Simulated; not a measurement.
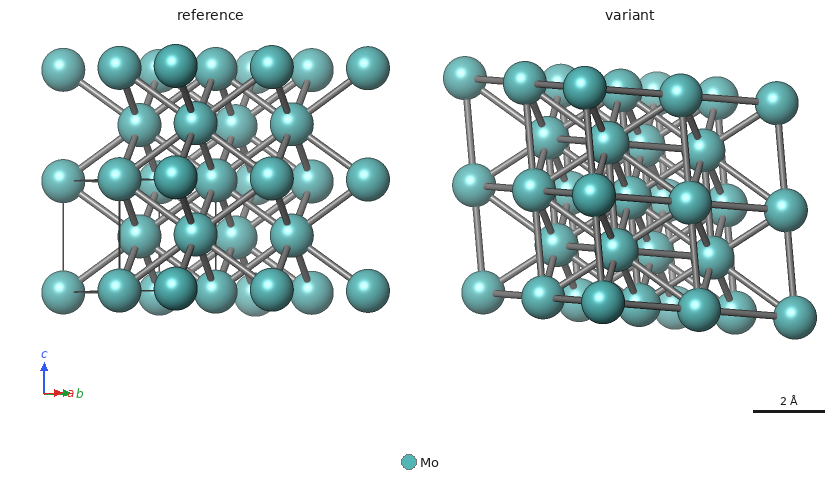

Left: a symmetric starting cell of Mo. Right: the same structure after one change, at the same scale. The picture is a ball-and-stick view of the conventional cell (2 times the calculation's cell), repeated 2 × 2 × 2 with one cell outlined, seen from a free direction. Lengths and directions refer to the drawn axes.

Level of theory: DFT PBE, scalar-relativistic, plane waves, PAW. Settings: plane-wave cutoff 420 eV; k-point mesh 18 × 18 × 18; occupations gaussian; smearing width 0.1 eV; no spin polarisation.

Q: What was changed?

A: The cell is strained by +8.3 % along [1 1 −1] and −9.7 % across it (volume −11.6 %), the atoms keeping their fractional coordinates. No relaxation follows. The starting cell wasn't computed here and needn't be at equilibrium, so the pressure needn't be due to the change alone.

Q: How do the computed properties respond?

A: The pressure is 54.8 GPa (not all of it need come from the change, since the unchanged cell can be under pressure at this level too). The principal stresses (compression positive) are 26.4 GPa along [1 1 −1] and 69.0 GPa across it. All forces vanish by symmetry. Near-neighbour distances before and after: Mo–Mo 2.721 → 2.517 to 2.947 Å, Mo–Mo 3.142 → 3.038 Å. The space group (tolerance 0.01 Å) goes from Im-3m (No. 229) to R-3m (No. 166).

Timing: the PBE single point behind this needed 3.6 s of wall time on one thread (processor not recorded). The program was a development build.
